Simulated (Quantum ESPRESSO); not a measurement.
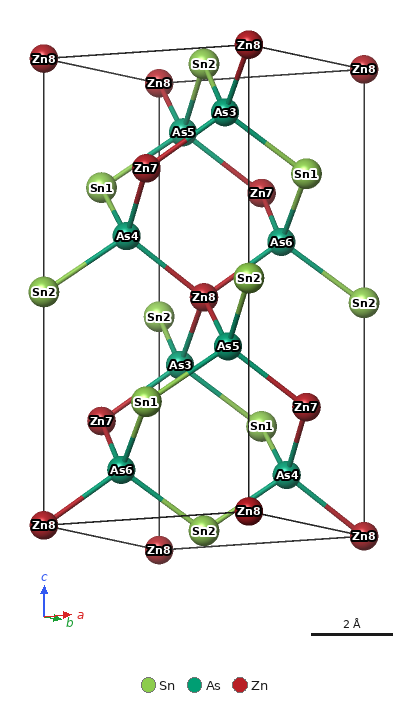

*The structure as given in the input (ball-and-stick view of the cell 2 times as large as that of the calculation, set on its symmetry axes, seen at an oblique angle; atoms are numbered from 1 in the order of the input). An atom can appear more than once, as a periodic image.*

Band-structure run of ZnSnAs2 (part 1 of 3)

- system: ZnSnAs2 (I-42d, 8 atoms in the cell)
- method: Kohn-Sham DFT of a periodic cell, LDA, GBRV 1.5 LDA, no spin polarisation (Quantum ESPRESSO 7.5)

The structure derives from an entry of the Crystallography Open Database.

### Input file
```
&CONTROL
  calculation = 'scf'
  prefix = 'pwscf'
  outdir = './tmp'
  pseudo_dir = './pseudo'
  tprnfor = .true.
  tstress = .true.
  disk_io = 'low'
/
&SYSTEM
  ibrav = 0
  celldm(1) = 8
  nat = 8
  ntyp = 3
  ecutwfc = 68
  ecutrho = 544
  nbnd = 57
  occupations = 'smearing'
  smearing = 'fd'
  degauss = 0.00367493
/
&ELECTRONS
  conv_thr = 1.6d-09
  electron_maxstep = 120
  mixing_beta = 0.5
/
ATOMIC_SPECIES
Sn   118.7100 sn_lda_v1.4.uspp.F.UPF
As    74.9216 as_lda_v1.uspp.F.UPF
Zn    65.3800 zn_lda_v1.uspp.F.UPF
CELL_PARAMETERS alat
 -0.6910492221991   0.6910492221991   1.3820984443982
  0.6910492221991  -0.6910492221991   1.3820984443982
  0.6910492221991   0.6910492221991  -1.3820984443982
ATOMIC_POSITIONS crystal
Sn     0.2500000000    0.7500000000    0.5000000000
Sn     0.5000000000    0.5000000000    0.0000000000
As     0.1120000000    0.6250000000    0.9870000000
As     0.8750000000    0.8880000000    0.5130000000
As     0.6380000000    0.1250000000    0.0130000000
As     0.3750000000    0.3620000000    0.4870000000
Zn     0.7500000000    0.2500000000    0.5000000000
Zn     0.0000000000    0.0000000000    0.0000000000
K_POINTS automatic
7 7 7 0 0 0
```

### File bands.in
```
&CONTROL
  calculation = 'bands'
  prefix = 'pwscf'
  outdir = './tmp'
  pseudo_dir = './pseudo'
  disk_io = 'low'
  verbosity = 'high'
/
&SYSTEM
  ibrav = 0
  celldm(1) = 8
  nat = 8
  ntyp = 3
  ecutwfc = 68
  ecutrho = 544
  nbnd = 57
  occupations = 'smearing'
  smearing = 'fd'
  degauss = 0.00367493
/
&ELECTRONS
  conv_thr = 1d-08
  electron_maxstep = 120
  mixing_beta = 0.5
  diago_full_acc = .true.
  startingwfc = 'random'
/
ATOMIC_SPECIES
Sn   118.7100 sn_lda_v1.4.uspp.F.UPF
As    74.9216 as_lda_v1.uspp.F.UPF
Zn    65.3800 zn_lda_v1.uspp.F.UPF
CELL_PARAMETERS alat
 -0.6910492221991   0.6910492221991   1.3820984443982
  0.6910492221991  -0.6910492221991   1.3820984443982
  0.6910492221991   0.6910492221991  -1.3820984443982
ATOMIC_POSITIONS crystal
Sn     0.2500000000    0.7500000000    0.5000000000
Sn     0.5000000000    0.5000000000    0.0000000000
As     0.1120000000    0.6250000000    0.9870000000
As     0.8750000000    0.8880000000    0.5130000000
As     0.6380000000    0.1250000000    0.0130000000
As     0.3750000000    0.3620000000    0.4870000000
Zn     0.7500000000    0.2500000000    0.5000000000
Zn     0.0000000000    0.0000000000    0.0000000000
K_POINTS crystal
60
 0.0000000000  0.0000000000  0.0000000000 1
 0.0000000000  0.0000000000  0.0625000000 1
 0.0000000000  0.0000000000  0.1250000000 1
 0.0000000000  0.0000000000  0.1875000000 1
 0.0000000000  0.0000000000  0.2500000000 1
 0.0000000000  0.0000000000  0.3125000000 1
 0.0000000000  0.0000000000  0.3750000000 1
 0.0000000000  0.0000000000  0.4375000000 1
 0.0000000000  0.0000000000  0.5000000000 1
-0.1250000000  0.1250000000  0.5000000000 1
-0.1718750000  0.1718750000  0.4531250000 1
-0.2187500000  0.2187500000  0.4062500000 1
-0.2656250000  0.2656250000  0.3593750000 1
-0.3125000000  0.3125000000  0.3125000000 1
-0.2734375000  0.2734375000  0.2734375000 1
-0.2343750000  0.2343750000  0.2343750000 1
-0.1953125000  0.1953125000  0.1953125000 1
-0.1562500000  0.1562500000  0.1562500000 1
-0.1171875000  0.1171875000  0.1171875000 1
-0.0781250000  0.0781250000  0.0781250000 1
-0.0390625000  0.0390625000  0.0390625000 1
 0.0000000000  0.0000000000  0.0000000000 1
 0.0833333333  0.0833333333 -0.0833333333 1
 0.1666666667  0.1666666667 -0.1666666667 1
 0.2500000000  0.2500000000 -0.2500000000 1
 0.3333333333  0.3333333333 -0.3333333333 1
 0.4166666667  0.4166666667 -0.4166666667 1
 0.5000000000  0.5000000000 -0.5000000000 1
 0.4625000000  0.5375000000 -0.4625000000 1
 0.4250000000  0.5750000000 -0.4250000000 1
 0.3875000000  0.6125000000 -0.3875000000 1
 0.3500000000  0.6500000000 -0.3500000000 1
 0.3125000000  0.6875000000 -0.3125000000 1
 0.2083333333  0.6250000000 -0.2083333333 1
 0.1041666667  0.5625000000 -0.1041666667 1
 0.0000000000  0.5000000000  0.0000000000 1
 0.0357142857  0.4642857143  0.0357142857 1
 0.0714285714  0.4285714286  0.0714285714 1
 0.1071428571  0.3928571429  0.1071428571 1
 0.1428571429  0.3571428571  0.1428571429 1
 0.1785714286  0.3214285714  0.1785714286 1
 0.2142857143  0.2857142857  0.2142857143 1
 0.2500000000  0.2500000000  0.2500000000 1
 0.3125000000  0.3125000000  0.1562500000 1
 0.3750000000  0.3750000000  0.0625000000 1
 0.4375000000  0.4375000000 -0.0312500000 1
 0.5000000000  0.5000000000 -0.1250000000 1
 0.5000000000  0.5000000000 -0.1666666667 1
 0.5000000000  0.5000000000 -0.2083333333 1
 0.5000000000  0.5000000000 -0.2500000000 1
 0.5000000000  0.5000000000 -0.2916666667 1
 0.5000000000  0.5000000000 -0.3333333333 1
 0.5000000000  0.5000000000 -0.3750000000 1
 0.5000000000  0.5000000000 -0.4166666667 1
 0.5000000000  0.5000000000 -0.4583333333 1
 0.5000000000  0.5000000000 -0.5000000000 1
 0.0000000000  0.0000000000  0.5000000000 1
 0.0833333333  0.0833333333  0.4166666667 1
 0.1666666667  0.1666666667  0.3333333333 1
 0.2500000000  0.2500000000  0.2500000000 1
```

Run on 2 threads of AMD EPYC (Zen 5), 16 GiB of memory available, shared host.

Launched with:
```bash
OMP_NUM_THREADS=1 mpirun -n 2 pw.x -nk 2 -in pw.in > pw.out
OMP_NUM_THREADS=1 mpirun -n 2 pw.x -nk 2 -in bands.in > bands.out
```

### The program's output
```
This program is part of the open-source Quantum ESPRESSO suite
     for quantum simulation of materials; please cite
         "P. Giannozzi et al., J. Phys.:Condens. Matter 21 395502 (2009);
         "P. Giannozzi et al., J. Phys.:Condens. Matter 29 465901 (2017);
         "P. Giannozzi et al., J. Chem. Phys. 152 154105 (2020);
          URL
     in publications or presentations arising from this work. More details at

     Message from routine setup:
     using ibrav=0 with symmetry is DISCOURAGED, use correct ibrav instead

     K-points division:     npool     =       2
     Subspace diagonalization in iterative solution of the eigenvalue problem:
     a serial algorithm will be used

     G-vector sticks info
     --------------------
     sticks:   dense  smooth     PW     G-vecs:    dense   smooth      PW
     Sum        7501    3743   1051               289399   102419   15403

     Using Slab Decomposition

     bravais-lattice index     =            0
     lattice parameter (alat)  =       8.0000  a.u.
     unit-cell volume          =    1351.7205 (a.u.)^3
     number of atoms/cell      =            8
     number of atomic types    =            3
     number of electrons       =        88.00
     number of Kohn-Sham states=           57
     kinetic-energy cutoff     =      68.0000  Ry
     charge density cutoff     =     544.0000  Ry
     scf convergence threshold =      1.6E-09
     mixing beta               =       0.5000
     number of iterations used =            8  plain     mixing
     Exchange-correlation= SLA  PZ   NOGX NOGC
                           (   1   1   0   0   0   0   0)

     celldm(1)=   8.000000  celldm(2)=   0.000000  celldm(3)=   0.000000
     celldm(4)=   0.000000  celldm(5)=   0.000000  celldm(6)=   0.000000

     crystal axes: (cart. coord. in units of alat)
               a(1) = (  -0.691049   0.691049   1.382098 )
               a(2) = (   0.691049  -0.691049   1.382098 )
               a(3) = (   0.691049   0.691049  -1.382098 )

     reciprocal axes: (cart. coord. in units 2 pi/alat)
               b(1) = ( -0.000000  0.723537  0.361769 )
               b(2) = (  0.723537 -0.000000  0.361769 )
               b(3) = (  0.723537  0.723537  0.000000 )

     PseudoPot. # 1 for Sn read from file:
     sn_lda_v1.4.uspp.F.UPF
     Pseudo is Ultrasoft + core correction, Zval = 14.0
     Generated by new atomic code, or converted to UPF format
     Using radial grid of  891 points,  6 beta functions with:
                l(1) =   0
                l(2) =   0
                l(3) =   1
                l(4) =   1
                l(5) =   2
                l(6) =   2
     Q(r) pseudized with  8 coefficients,  rinner =    1.350   1.350   1.350
                                                       1.350   1.350

     PseudoPot. # 2 for As read from file:
     as_lda_v1.uspp.F.UPF
     Pseudo is Ultrasoft + core correction, Zval =  5.0
     Generated by new atomic code, or converted to UPF format
     Using radial grid of  875 points,  6 beta functions with:
                l(1) =   0
                l(2) =   0
                l(3) =   1
                l(4) =   1
                l(5) =   2
                l(6) =   2
     Q(r) pseudized with  8 coefficients,  rinner =    1.300   1.300   1.300
                                                       1.300   1.300

     PseudoPot. # 3 for Zn read from file:
     zn_lda_v1.uspp.F.UPF
     Pseudo is Ultrasoft, Zval = 20.0
     Generated by new atomic code, or converted to UPF format
     Using radial grid of  943 points,  6 beta functions with:
                l(1) =   0
                l(2) =   0
                l(3) =   1
                l(4) =   1
                l(5) =   2
                l(6) =   2
     Q(r) pseudized with  8 coefficients,  rinner =    1.100   1.100   1.100
                                                       1.100   1.100

     atomic species   valence    mass     pseudopotential
     Sn               14.00   118.71000     Sn( 1.00)
     As                5.00    74.92160     As( 1.00)
     Zn               20.00    65.38000     Zn( 1.00)

      8 Sym. Ops. (no inversion) found ( 4 have fractional translation)

   Cartesian axes

     site n.     atom                  positions (alat units)
         1        Sn     tau(   1) = (   0.6910492   0.0000000   0.6910492  )
         2        Sn     tau(   2) = (   0.0000000   0.0000000   1.3820984  )
         3        As     tau(   3) = (   1.0365738   0.3275573  -0.3455246  )
         4        As     tau(   4) = (   0.3634919   0.3455246   1.7276231  )
         5        As     tau(   5) = (  -0.3455246   0.3634919   1.0365738  )
         6        As     tau(   6) = (   0.3275573   0.3455246   0.3455246  )
         7        Zn     tau(   7) = (   0.0000000   0.6910492   0.6910492  )
         8        Zn     tau(   8) = (   0.0000000   0.0000000   0.0000000  )

     number of k points=    40  Fermi-Dirac smearing, width (Ry)=  0.0037
                       cart. coord. in units 2pi/alat
        k(    1) = (   0.0000000   0.0000000   0.0000000), wk =   0.0058309
        k(    2) = (   0.1033625   0.1033625   0.0000000), wk =   0.0233236
        k(    3) = (   0.2067250   0.2067250   0.0000000), wk =   0.0233236
        k(    4) = (   0.3100875   0.3100875   0.0000000), wk =   0.0233236
        k(    5) = (   0.1033625  -0.0000000   0.0516812), wk =   0.0466472
        k(    6) = (   0.2067250   0.1033625   0.0516812), wk =   0.0932945
        k(    7) = (   0.3100875   0.2067250   0.0516812), wk =   0.0932945
        k(    8) = (   0.4134500   0.3100875   0.0516812), wk =   0.0466472
        k(    9) = (   0.2067250  -0.0000000   0.1033625), wk =   0.0466472
        k(   10) = (   0.3100875   0.1033625   0.1033625), wk =   0.0932945
        k(   11) = (   0.4134500   0.2067250   0.1033625), wk =   0.0932945
        k(   12) = (   0.1033625  -0.1033625   0.1033625), wk =   0.0466472
        k(   13) = (   0.3100875  -0.0000000   0.1550437), wk =   0.0466472
        k(   14) = (   0.4134500   0.1033625   0.1550437), wk =   0.0932945
        k(   15) = (   0.5168125   0.2067250   0.1550437), wk =   0.0466472
        k(   16) = (   0.1033625  -0.2067250   0.1550437), wk =   0.0932945
        k(   17) = (   0.2067250   0.2067250   0.1033625), wk =   0.0466472
        k(   18) = (   0.3100875   0.3100875   0.1033625), wk =   0.0466472
        k(   19) = (  -0.0000000  -0.0000000   0.1033625), wk =   0.0116618
        k(   20) = (   0.3100875   0.2067250   0.1550437), wk =   0.0932945
        k(   21) = (   0.4134500   0.3100875   0.1550437), wk =   0.0466472
        k(   22) = (   0.0000000  -0.1033625   0.1550437), wk =   0.0466472
        k(   23) = (  -0.0000000  -0.2067250   0.2067250), wk =   0.0466472
        k(   24) = (   0.1033625  -0.1033625   0.2067250), wk =   0.0466472
        k(   25) = (  -0.0000000   0.4134500  -0.1033625), wk =   0.0466472
        k(   26) = (  -0.6201750  -0.2067250  -0.1033625), wk =   0.0932945
        k(   27) = (  -0.0000000   0.3100875  -0.0516812), wk =   0.0466472
        k(   28) = (   0.1033625   0.4134500  -0.0516812), wk =   0.0932945
        k(   29) = (  -0.5168125  -0.2067250  -0.0516812), wk =   0.0466472
        k(   30) = (  -0.0000000   0.2067250  -0.0000000), wk =   0.0233236
        k(   31) = (   0.1033625   0.3100875  -0.0000000), wk =   0.0466472
        k(   32) = (   0.2067250   0.4134500  -0.0000000), wk =   0.0466472
        k(   33) = (   0.0000000   0.0000000   0.2067250), wk =   0.0116618
        k(   34) = (  -0.0000000  -0.1033625   0.2584062), wk =   0.0466472
        k(   35) = (  -0.0000000   0.5168125  -0.0516812), wk =   0.0466472
        k(   36) = (  -0.6201750  -0.1033625  -0.0516812), wk =   0.0466472
        k(   37) = (  -0.0000000   0.4134500  -0.0000000), wk =   0.0233236
        k(   38) = (   0.1033625   0.5168125  -0.0000000), wk =   0.0466472
        k(   39) = (  -0.0000000  -0.0000000   0.3100875), wk =   0.0116618
        k(   40) = (  -0.0000000   0.6201750  -0.0000000), wk =   0.0233236

     Dense  grid:   289399 G-vectors     FFT dimensions: ( 108, 108, 108)

     Smooth grid:   102419 G-vectors     FFT dimensions: (  72,  72,  72)

     Initial potential from superposition of free atoms

     starting charge      85.9989, renormalised to      88.0000
     Starting wfcs are   60 randomized atomic wfcs

     Self-consistent Calculation

     iteration #  1     ecut=    68.00 Ry     beta= 0.50
     Davidson diagonalization with overlap
     ethr =  1.00E-02,  avg # of iterations =  5.6

     total energy              =   -1350.51656197 Ry
     estimated scf accuracy    <      72.49610559 Ry

     iteration #  2     ecut=    68.00 Ry     beta= 0.50
     Davidson diagonalization with overlap
     ethr =  1.00E-02,  avg # of iterations =  3.0

     total energy              =   -1395.60435230 Ry
     estimated scf accuracy    <     103.60641723 Ry

     iteration #  3     ecut=    68.00 Ry     beta= 0.50
     Davidson diagonalization with overlap
     ethr =  1.00E-02,  avg # of iterations =  2.7

     total energy              =   -1401.60947946 Ry
     estimated scf accuracy    <      14.56407626 Ry

     iteration #  4     ecut=    68.00 Ry     beta= 0.50
     Davidson diagonalization with overlap
     ethr =  1.00E-02,  avg # of iterations =  1.0

     total energy              =   -1399.38993366 Ry
     estimated scf accuracy    <       7.09207665 Ry

     iteration #  5     ecut=    68.00 Ry     beta= 0.50
     Davidson diagonalization with overlap
     ethr =  8.06E-03,  avg # of iterations =  2.0

     total energy              =   -1399.70747635 Ry
     estimated scf accuracy    <       1.23060708 Ry

     iteration #  6     ecut=    68.00 Ry     beta= 0.50
     Davidson diagonalization with overlap
     ethr =  1.40E-03,  avg # of iterations =  3.3

     total energy              =   -1399.66820894 Ry
     estimated scf accuracy    <       0.54466482 Ry

     iteration #  7     ecut=    68.00 Ry     beta= 0.50
     Davidson diagonalization with overlap
     ethr =  6.19E-04,  avg # of iterations =  3.7

     total energy              =   -1399.53057508 Ry
     estimated scf accuracy    <       0.31555169 Ry

     iteration #  8     ecut=    68.00 Ry     beta= 0.50
     Davidson diagonalization with overlap
     ethr =  3.59E-04,  avg # of iterations =  4.8

     total energy              =   -1399.58947925 Ry
     estimated scf accuracy    <       0.00123512 Ry

     iteration #  9     ecut=    68.00 Ry     beta= 0.50
     Davidson diagonalization with overlap
     c_bands:  1 eigenvalues not converged
     c_bands:  1 eigenvalues not converged
     c_bands:  2 eigenvalues not converged
     c_bands:  1 eigenvalues not converged
     ethr =  1.40E-06,  avg # of iterations = 15.8

     total energy              =   -1399.59143174 Ry
     estimated scf accuracy    <       0.00584639 Ry
```

Cost: the LDA band structure behind this (8 atoms in its input) took 12 min of wall time on 2 MPI ranks of AMD EPYC 9R45 (Zen 5). The machine was shared with other jobs, which can slow a run.
